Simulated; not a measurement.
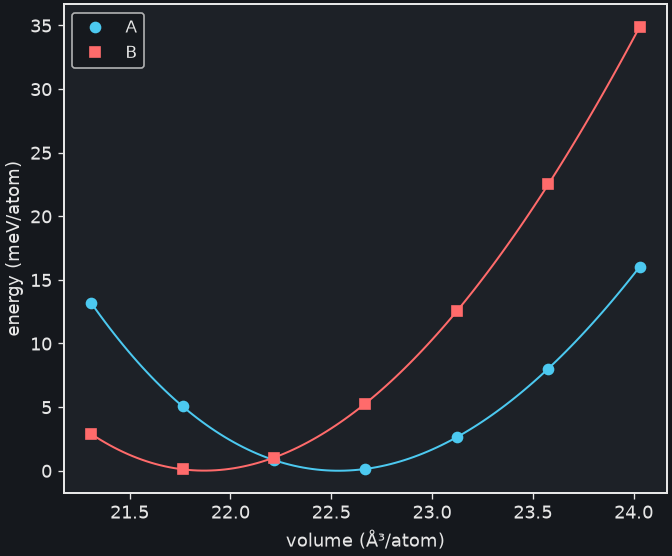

The figure compares two calculations of the energy against volume, each curve from its own zero. The first is for MgS, space group P6_3mc (No. 186).

The cell holds 4 atoms.

How it was computed, with an electronic-structure code: all-electron LAPW DFT, no spin polarisation; energies at scaled volumes of the given cell, shape and fractions fixed, counted from the fit's minimum, third-order Birch-Murnaghan fit. Level: LDA.

k mesh 8×8×4; occupations Fermi–Dirac; smearing width 0.05 eV; potentials all electron LAPW, scalar relativistic; program settings basis error eV/atom 0.002.

In the second, the level changes from LDA to PBEsol.

**Which of A and B is the second calculation, and what did the change do?**

A. The equilibrium volume rises from 21.87 to 22.54 Å³/atom (+3.1 %) and the bulk modulus falls from 61.5 to 57.7 GPa (−6.2 %).

For both, limits of the calculation: shape and atomic fractions are frozen while scaling, which makes layered, chain and framework solids too stiff.

V0 and the bulk modulus come from third-order Birch–Murnaghan fits.

Wall times with 4 atoms in the input: LDA equation of state, 52 s on 2 threads of Arm Neoverse V2; PBEsol equation of state, 69 s on 2 threads of Arm Neoverse V1. This isn't a like-for-like benchmark. The hosts were shared, so the times are rough. The program was a development build.
